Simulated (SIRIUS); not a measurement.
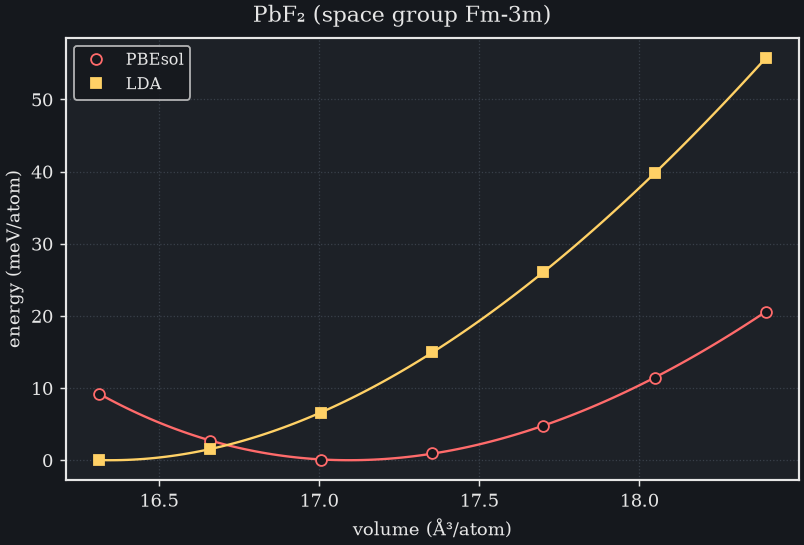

Energy against volume, with one curve for each functional, for PbF₂ (space group Fm-3m).

The fitted equilibrium volumes, smallest first, are LDA 16.348, PBEsol 17.094 Å³/atom. The fitted bulk moduli, smallest first, are PBEsol 76.0, LDA 86.1 GPa.

Method: all-electron LAPW DFT, no spin polarisation; energies at scaled volumes of the given cell, shape and fractions fixed, counted from the fit's minimum, third-order Birch-Murnaghan fit (SIRIUS 7.12.0). All runs: no spin polarisation.

k mesh 8×8×8; occupations Fermi–Dirac; smearing width 0.05 eV; potentials all electron FP LAPW.

Note: the fit and the printed pressures may not fully agree, or the minimum may lie near the end of the range (LDA); spin-orbit coupling left out, heavy elements.

Timing: of two timed runs behind this (inputs of 3 atoms), the shorter took 16 min of wall time and the longer 27 min, on one thread of Arm Neoverse V1 or Intel Xeon Platinum 8375C (Ice Lake). The hosts were shared with other jobs, which can slow a run.
